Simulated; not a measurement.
# Calculations on AlIn₂N₃

Part 1: Relaxation

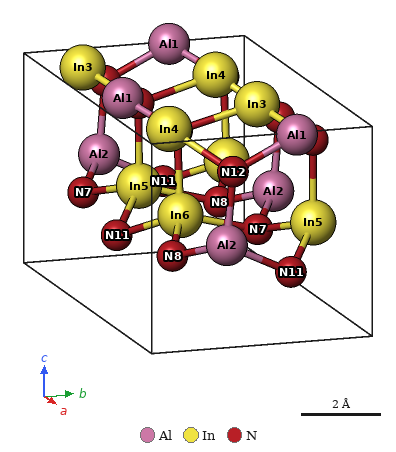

This is the input geometry for a relaxation of solid AlIn2N3 (set up in Cmc2_1). Style: ball-and-stick. Shown: the conventional cell (2 times the calculation's cell), slightly off an axis. Lengths and directions refer to the drawn axes.

All numbers below come from DFT PBEsol, scalar-relativistic, plane waves, PAW.

Input
```yaml
crystal:
  lattice:
    - [5.1481021059, -2.9628729689, 0.0]
    - [5.1481021059, 2.9628729689, 0.0]
    - [0.0, 0.0, 5.500038]
  atoms:
    - { symbol: Al, position: [0.341243, 0.658757, 0.989218] }
    - { symbol: Al, position: [0.658757, 0.341243, 0.489218] }
    - { symbol: In, position: [0.988295, 0.335413, 0.987121] }
    - { symbol: In, position: [0.664587, 0.011705, 0.987121] }
    - { symbol: In, position: [0.011705, 0.664587, 0.487121] }
    - { symbol: In, position: [0.335413, 0.988295, 0.487121] }
    - { symbol: "N", position: [0.968855, 0.332959, 0.385637] }
    - { symbol: "N", position: [0.667041, 0.031145, 0.385637] }
    - { symbol: "N", position: [0.031145, 0.667041, 0.885637] }
    - { symbol: "N", position: [0.332959, 0.968855, 0.885637] }
    - { symbol: "N", position: [0.368643, 0.631357, 0.337266] }
    - { symbol: "N", position: [0.631357, 0.368643, 0.837266] }
basis:
  ecutwfc: 420
kpoints:
  mp_grid: { grid: [6, 6, 6] }
hamiltonian:
  xc: pbesol
scf:
  occupations: { method: gaussian, width: 0.02 }
output:
  forces: true
  stress: true
  eigenvalues: true
relax:
  adjacent_minimum: "off"
  f_tol: 0.005
  max_steps: 80
  cell: { stress_tol: 0.05 }
```

Run as
```bash
dft run input.yaml --threads 2 --pin off --max-ram 5120MiB --backend cpu --events-out ev --progress --plain --runs-dir out
```

### Predict the outcome.

The largest moves relative to the cell, 0.011 Å, are those of N11 and N12. N12 goes along [0 −1 1]. By element the largest moves are N 0.011 Å, Al 0.003 Å, In 0.002 Å. The drawn cell changes as follows: a 10.296 → 10.187 Å (−1.1 %), b 5.926 → 5.863 Å (−1.1 %), c 5.500 → 5.445 Å (−1.0 %); the volume changes by −3.1 %. Some distances before and after: In3–N12 2.189 → 2.161 Å, In3–N10 2.183 → 2.155 Å, In3–N7 2.195 → 2.168 Å, In3–N9 2.182 → 2.154 Å. The space group stays Cmc2_1 (No. 36). After 4 accepted moves (6 points after the start) the energy has fallen by 83.1 meV per cell of the calculation. The largest force component goes from 0.15 to 0.001 eV/Å. Pressure: −4.61 GPa at the start and −0.01 GPa at the end. The SCF was repeated twice at an unchanged geometry on a basis and grid sized afresh for the cell, which shifted the energy by 11.7 meV per cell of the calculation at most.

History of the run:

```json
{"step": "0", "E − E(0), meV/atom": "0.00", "largest force component, eV/Å": "0.1533", "pressure, GPa": "-4.61", "volume, Å³/atom": "13.982", "note": ""}
{"step": "1", "E − E(0), meV/atom": "-7.75", "largest force component, eV/Å": "0.0934", "pressure, GPa": "0.16", "volume, Å³/atom": "13.546", "note": ""}
{"step": "2", "E − E(0), meV/atom": "-7.86", "largest force component, eV/Å": "0.0312", "pressure, GPa": "-0.11", "volume, Å³/atom": "13.568", "note": ""}
{"step": "3", "E − E(0), meV/atom": "-7.89", "largest force component, eV/Å": "0.0031", "pressure, GPa": "-0.02", "volume, Å³/atom": "13.560", "note": ""}
{"step": "4", "E − E(0), meV/atom": "-6.92", "largest force component, eV/Å": "0.0031", "pressure, GPa": "-0.13", "volume, Å³/atom": "13.560", "note": "same geometry, new basis"}
{"step": "5", "E − E(0), meV/atom": "-6.95", "largest force component, eV/Å": "0.0010", "pressure, GPa": "0.00", "volume, Å³/atom": "13.550", "note": ""}
{"step": "6", "E − E(0), meV/atom": "-6.92", "largest force component, eV/Å": "0.0010", "pressure, GPa": "-0.01", "volume, Å³/atom": "13.550", "note": "same geometry, new basis"}
```

After the run, drawn alike:

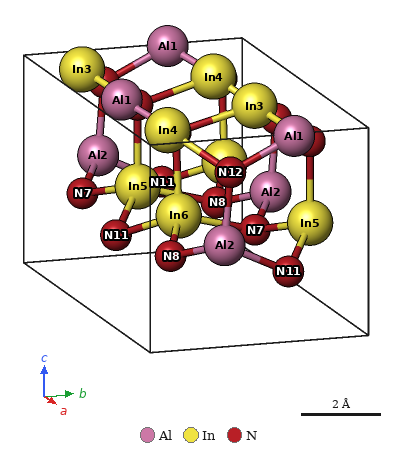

Part 2: A change

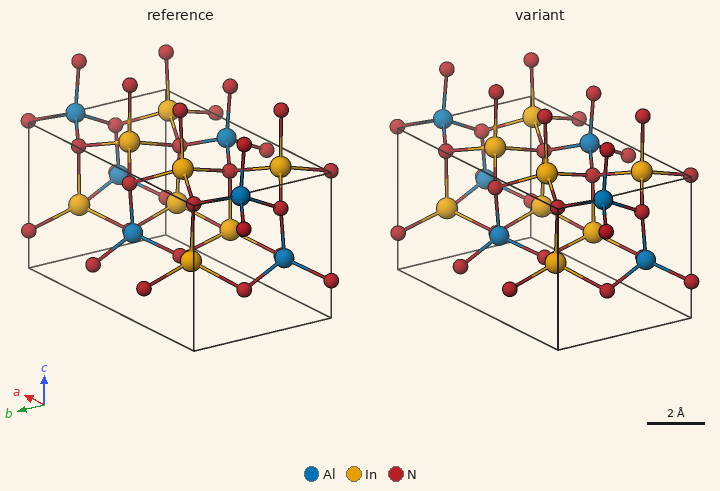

Left: crystalline AlIn2N3 (set up in Cmc2_1). Right: the same structure after one change, at the same scale. A ball-and-stick model of the conventional cell (2 times the calculation's cell), seen from a free direction. Lengths and directions refer to the drawn axes.

Computed with an electronic-structure code, DFT PBEsol, scalar-relativistic, plane waves, PAW. Settings: plane-wave cutoff 420 eV; k-point mesh 6 × 6 × 6; occupations gaussian; smearing width 0.02 eV; no spin polarisation.

**Which change leads from the left to the right?**

Equal strain along all axes, −3.0 %, is applied. The cell is then held and the atoms relaxed.

**What does the change do?**

The energy rises by 59.3 meV per atom. Pressure: 0.0 GPa before, 17.4 GPa after. The principal stresses (compression positive) are 17.7 GPa along a, 17.5 GPa along b, 17.0 GPa along c. The volume changes by −8.7 %, with a 10.187 → 9.881 Å (−3.0 %), b 5.863 → 5.687 Å (−3.0 %), c 5.445 → 5.282 Å (−3.0 %). The largest moves relative to the cell, 0.015 Å, are those of N atoms. Largest moves by element: N 0.015 Å, In 0.013 Å, Al 0.007 Å. Some distances before and after: In–N 2.157 → 2.091 to 2.095 Å, Al–N 1.908 → 1.845 Å, Al–N 1.895 → 1.836 to 1.840 Å, In–N 2.168 → 2.109 Å. The space group stays Cmc2_1 (No. 36).

Part 3: Series

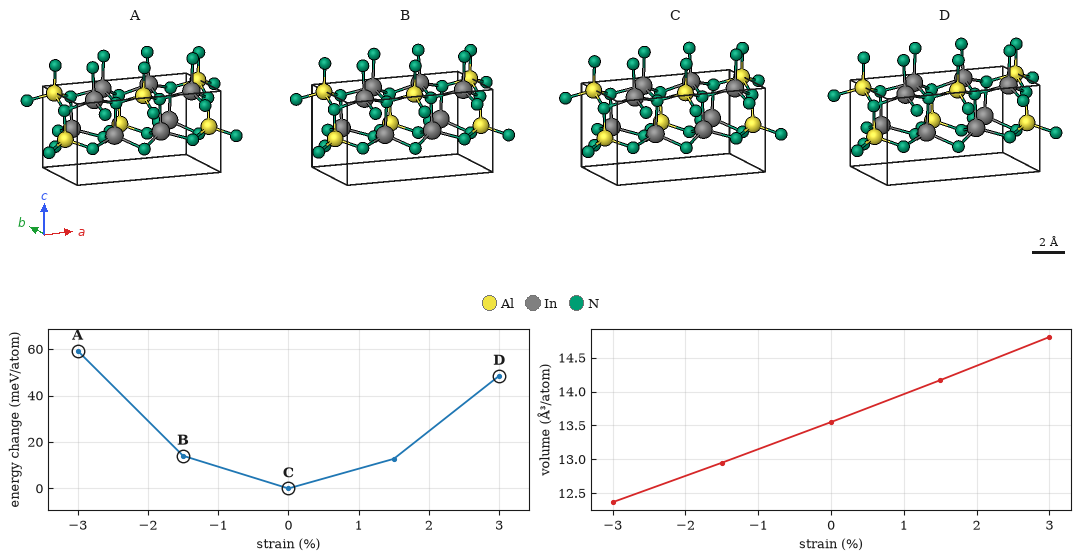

Members of a series of calculations on a crystal of AlIn₂N₃ (set up in Cmc2_1), marked on the first curve. A ball-and-stick model of the conventional cell (2 times the calculation's cell), seen slightly off an axis. Lengths and directions refer to the drawn axes.

Theory: DFT PBEsol, scalar-relativistic, plane waves, PAW. (plane-wave cutoff 420 eV; k-point mesh 6 × 6 × 6; occupations gaussian; smearing width 0.02 eV; no spin polarisation)

Describe the series.

Equal strain along all axes, cell held, atoms relaxed. A (strain −3.0 %): energy change 59.3 meV/atom, volume 12.37 Å³ per atom. B (strain −1.5 %): energy change 14.1 meV/atom, volume 12.95 Å³ per atom. C (strain 0.0 %): energy change 0.0 meV/atom, volume 13.55 Å³ per atom. D (strain 3.0 %): energy change 48.5 meV/atom, volume 14.81 Å³ per atom. The rest compares A with D. The volume changes by +19.7 %, with a 9.881 → 10.493 Å (+6.2 %), b 5.687 → 6.038 Å (+6.2 %), c 5.282 → 5.608 Å (+6.2 %). Near-neighbour distances before and after: In–N 2.093 → 2.220 to 2.227 Å, Al–N 1.839 → 1.950 to 1.970 Å, In–N 2.109 → 2.226 Å.

Wall times with 12 atoms in the input, where recorded: PBEsol single point, 14 s; PBEsol relaxation (4 runs), 43 to 63 s each. They ran on 2 threads of Intel Xeon Platinum 8488C (Sapphire Rapids). The times give a sense of scale, and aren't a controlled comparison. The hosts were shared with other jobs. The program was a development build.
